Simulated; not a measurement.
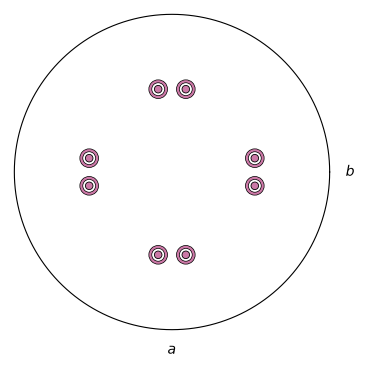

Stereographic projection: filled dots lie in the upper hemisphere, open rings in the lower. The c axis points at the viewer. The poles are all faces of one general form. Computed from the symmetry operations of a computed or model structure of composition ZrH2.

Name the crystal class.

Answer. 4/mmm (D4h), order 16, tetragonal system: one fourfold axis, four twofold axes, five mirror planes, an inversion centre.

Which physical properties does it allow?

Answer. It is centrosymmetric, so neither piezoelectric nor pyroelectric; it is not chiral.

The PBE+D3(BJ) cell relaxation behind this (3 atoms in its input) needed 25 s of wall time on one thread (processor not recorded). The program was a development build.
